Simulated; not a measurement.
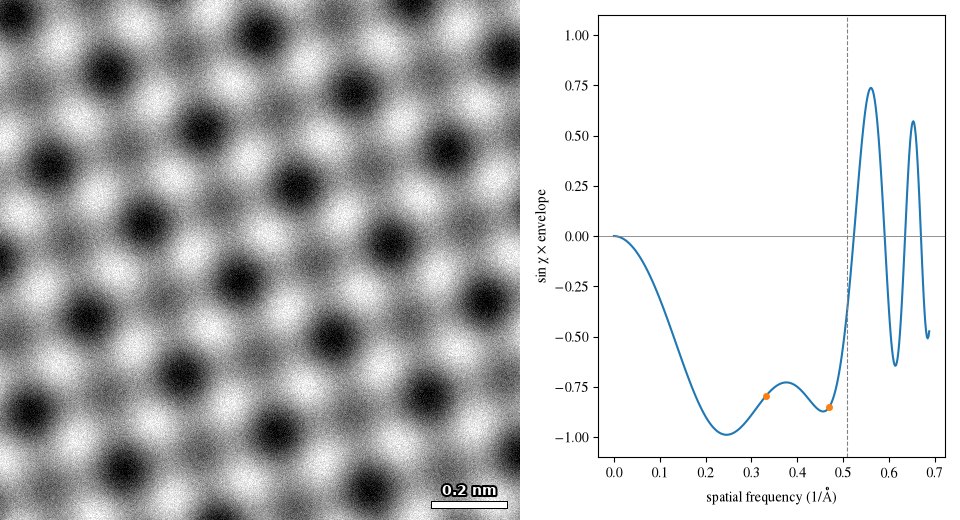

Phase-contrast TEM-like image of AlRu (Pm-3m, No. 221) along [001]. Simulated in the weak-phase-object approximation with neutral-atom potentials: 300 kV, Cs = 1.00 mm, defocus −532 Å (negative is underfocus), defocus spread 40 Å, aperture 0.51 1/Å. Shot noise was added. Atomic positions: coordinates from a relaxation with DFT, PAW plane waves, pbe.

The plot gives the contrast transfer function, the aperture (dashed) and the crystal's spatial frequencies that carry visible contrast (dots).

> Do the atom columns appear dark or bright, and why?

Dark. With positive Cs and underfocus sin χ is negative over the pass band, so the strongest columns (Ru) come out darker than the background.

> What point resolution do these settings give, and which lattice spacings pass?

About 2.0 Å (0.66 |Cs|^(1/4) λ^(3/4) with λ = 0.0197 Å). The spacings that carry visible contrast are {100} at 3.01 Å, {110} at 2.13 Å.

Time and hardware: the run behind this (2 atoms in its input) needed 8.3 s of wall time on 2 threads of Arm Neoverse V2, with a peak memory of 0.29 GiB. The host was shared, so the time is rough. The program was a development build.
